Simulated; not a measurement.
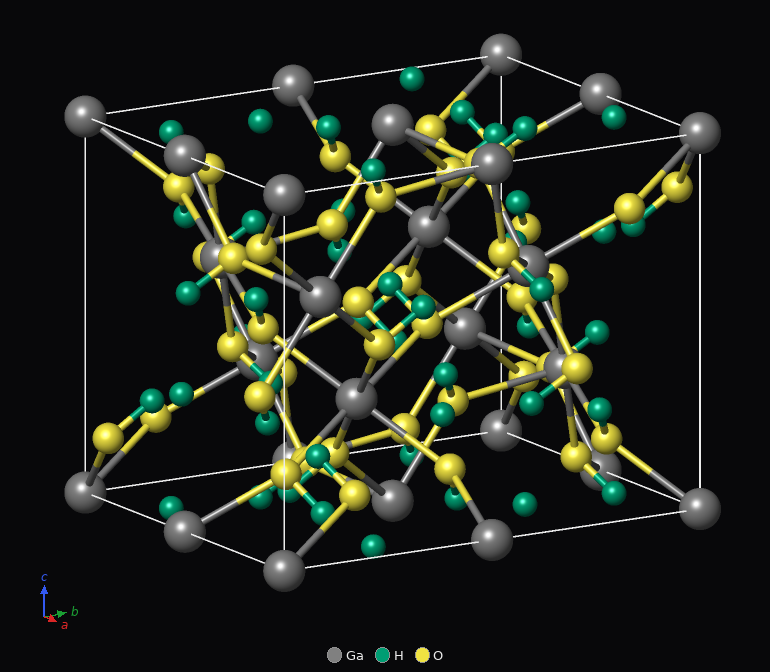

Crystal structure, ball-and-stick style, seen slightly off an axis. The frame is the conventional unit cell; atoms at its boundary are shown with their periodic copies.

The lattice constants are a = 10.56 Å, b = 10.56 Å, c = 6.39 Å, α = 90.00°, β = 90.00°, γ = 120.00°.

Contacts drawn as bonds: Ga–O up to 2.44 Å, H–O up to 1.27 Å (cut-off distances).

The composition is GaH3O3.

Identify the Bravais lattice.

Rhombohedral (trigonal R) lattice; the crystal system is trigonal.

Give the coordination environment of Ga.

Six O in an octahedral arrangement at about 2.0 Å.

Which atoms are bonded to H?

Each H has one O at about 1.0 Å.

Describe the connectivity.

The bonds build a three-dimensional framework.

It goes back to a structure listed in the Materials Project. Earlier steps of the study may have refined or changed the cell and positions. The program was used for an electronic-structure calculation on it.

At this level of theory the cell isn't at rest (compressed, at 6 GPa), so its distances can differ from those at equilibrium, the more so the softer the solid.

Timing: the run behind this (28 atoms in its input) needed 34 s of wall time on one thread of Arm Neoverse V1. The command was `dft run input.yaml --threads 1 --pin off --max-ram 2560MiB --backend cpu --events-out ev --progress --plain --runs-dir out`. The host was shared with other jobs. The program was a development build.
